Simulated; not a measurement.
Co₂Ge

```cif
data_structure
_symmetry_space_group_name_H-M 'P 1'
_symmetry_Int_Tables_number 1
_cell_length_a 3.9474
_cell_length_b 3.9474
_cell_length_c 4.9315
_cell_angle_alpha 90.000
_cell_angle_beta 90.000
_cell_angle_gamma 120.000
_cell_volume 66.55
loop_
_atom_site_label
_atom_site_type_symbol
_atom_site_fract_x
_atom_site_fract_y
_atom_site_fract_z
_atom_site_occupancy
Co1 Co 0.66667 0.33333 0.24696 1
Co2 Co 0.00000 0.00000 0.50000 1
Co3 Co 0.00000 0.00000 0.00000 1
Co4 Co 0.33333 0.66667 0.75304 1
Ge1 Ge 0.33333 0.66667 0.25304 1
Ge2 Ge 0.66667 0.33333 0.74696 1
```

Space group P-3m1; a cell that goes back to a database of computed crystals (as listed there, or changed since), not necessarily the ambient phase; computed without spin polarisation.

Level of theory: DFT PBEsol, scalar-relativistic, plane waves, PAW.

Question: What will maps of the valence pseudo-density and electron localisation function show?

Answer: Co–Ge (2.28 Å): the density is about 0.53 e/Å³ at the midpoint; the ELF is about 0.40 at the midpoint.
Co–Co (2.47 Å): the density is about 0.37 e/Å³ at the midpoint; the ELF is about 0.30 at the midpoint (no localised pair shows between them).
Co–Ge (2.47 Å): ρ is about 0.37 e/Å³ halfway; the ELF is about 0.35 at the midpoint.
Co–Co (2.60 Å): the density is about 0.3 e/Å³ at the midpoint; the ELF is about 0.30 at the midpoint.

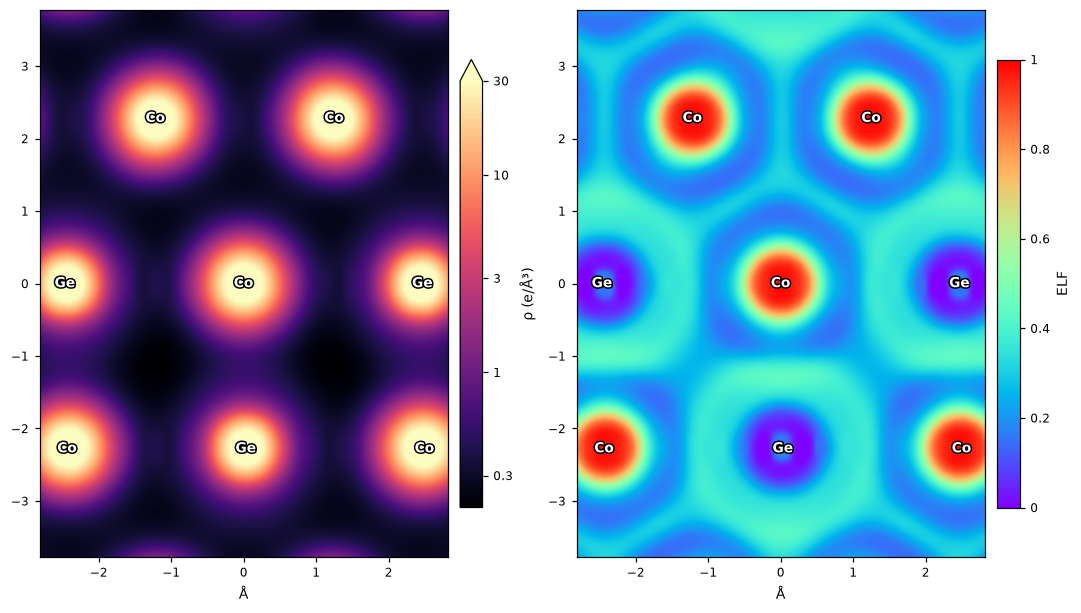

Computed valence pseudo-density and electron localisation function on the (110) plane of the conventional cell, in this order. 

In a PAW calculation such maps are meaningful between the atoms, not at the nuclei.

The PBEsol single point behind this (6 atoms in its input) took 26 s of wall time on 2 threads of Arm Neoverse V2, with a peak memory of 0.68 GiB. Command: `dft run input.yaml --threads 2 --pin off --max-ram 5120MiB --backend cpu --events-out ev --progress --plain --runs-dir out`. The host was shared, so the time is rough. The program was a development build.
